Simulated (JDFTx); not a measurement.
## A series of single points on LiH

System: LiH (Fm-3m, 2 atoms in the cell).
Method: Kohn-Sham DFT of a periodic cell, PBE, PseudoDojo-SR-PBE-0.5-standard, no spin polarisation (JDFTx 1.7.0 (patched build)).

The 7 runs differ only in the geometry, by an even scaling of the cell at fixed fractional positions. The structure derives from an entry of the Crystallography Open Database.

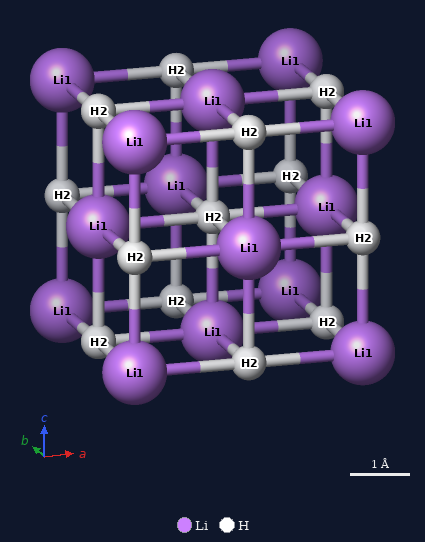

Figure 1. The structure of run 4 (ball-and-stick view of the cell 4 times as large as that of the calculation, set on its symmetry axes, seen slightly off an axis; atoms are numbered from 1 in the order of the input).

## Input of run 4
```
lattice \
    0.0000000000     3.8488996843     3.8488996843 \
    3.8488996843     0.0000000000     3.8488996843 \
    3.8488996843     3.8488996843     0.0000000000
coords-type Lattice
ion Li     0.0000000000     0.0000000000     0.0000000000 1
ion H      0.5000000000     0.5000000000     0.5000000000 1

ion-species pseudo/Li.upf
ion-species pseudo/H.upf
elec-cutoff 37
elec-ex-corr gga-PBE
kpoint-folding 11 11 11
elec-smearing Fermi 0.0018374661
elec-n-bands 7
electronic-SCF nIterations 100 energyDiffThreshold 1e-08
electronic-minimize nIterations 30 energyDiffThreshold 1e-7
forces-output-coords Cartesian

dump-name run.$VAR
dump End Ecomponents EigStats BandEigs Kpoints Forces Stress ElecDensity Dtot KEdensity
```

Command:
```bash
jdftx -c 1 -i LiH.in -o LiH.out
```

Lattice vectors (Å) and fractional positions of run 4:
```
   0.000000    2.036750    2.036750
   2.036750    0.000000    2.036750
   2.036750    2.036750    0.000000
Li  0.000000  0.000000  0.000000
H   0.500000  0.500000  0.500000
```

Run 2 differs from it as follows:
```diff
-    0.0000000000     3.8488996843     3.8488996843 \
-    3.8488996843     0.0000000000     3.8488996843 \
-    3.8488996843     3.8488996843     0.0000000000
+    0.0000000000     3.7968811498     3.7968811498 \
+    3.7968811498     0.0000000000     3.7968811498 \
+    3.7968811498     3.7968811498     0.0000000000
```

## Results, with one run withheld

```csv
run,volume per atom (Å³),"free energy per atom, from the lowest run given (meV)",pressure (GPa),gap on the mesh (eV)
1,7.942,0.00,0.42,3.18
2,8.111,?,?,?
3,8.280,0.62,−1.05,3.20
4,8.449,2.02,−1.69,3.21
5,8.618,4.07,−2.27,3.22
6,8.787,6.72,−2.81,3.22
7,8.956,9.90,−3.30,3.23
```

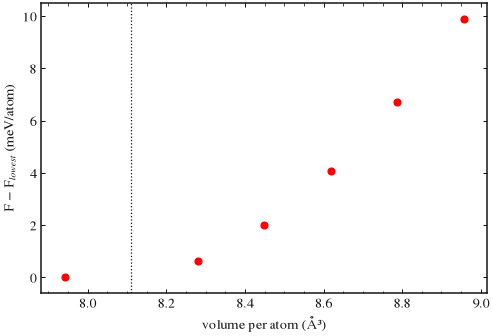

Figure 2. Free energy per atom of the runs given; the dotted line marks run 2.

Fit the runs given and predict run 2.

A cubic polynomial in V^(−2/3) (the Birch–Murnaghan form), fitted to the 6 runs given, misses them by under 0.01 meV per atom. With x = V^(−2/3) − 0.24020 Å⁻², it reads F = 2.5131 − 599.27 x + 34239 x² − 49506 x³ (meV per atom). At run 2 it gives −0.08 meV per atom, and the run itself gives −0.08. The slope of the fit gives a pressure −dF/dV of −0.30 GPa there, and the run prints −0.35 GPa. The fit has its minimum at 8.042 Å³ per atom, where V d²F/dV² gives 36.2 GPa: the bulk modulus at this level, since symmetry fixes the shape and the positions. The gap on the mesh goes, without turning, from 3.18 eV in run 1 to 3.23 eV in run 7; run 2 has 3.19 eV. These are gaps of this functional on this mesh, which can miss the band edges; they aren't the measured gap.

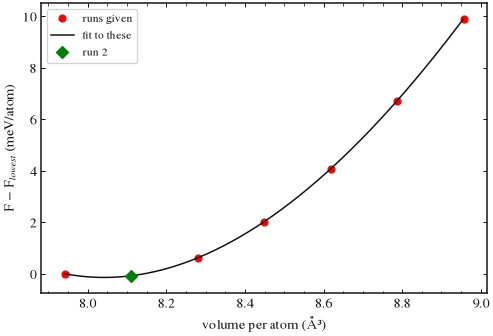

Figure 3. The fit and the withheld run.

## Some lines of the output (run 2)
```
[...]
unit cell volume = 109.474
     Etot =       -7.8179945905925674
        F =       -7.8179945905925674
	HOMO-LUMO gap: +0.117161
	Optical gap  : +0.117161 at state 35 ( [ +0.000000 +0.454545 -0.454545 ] spin 0 )
```

Notes: Points of doubt noted for this run: empty levels loose.

Time and hardware: 7 timed runs behind this (PBE equation of state; inputs of 2 atoms) took 9.6 to 9.8 s of wall time each (median 9.7 s), on one thread of Arm Neoverse V1. The hosts were shared, so the times are rough.
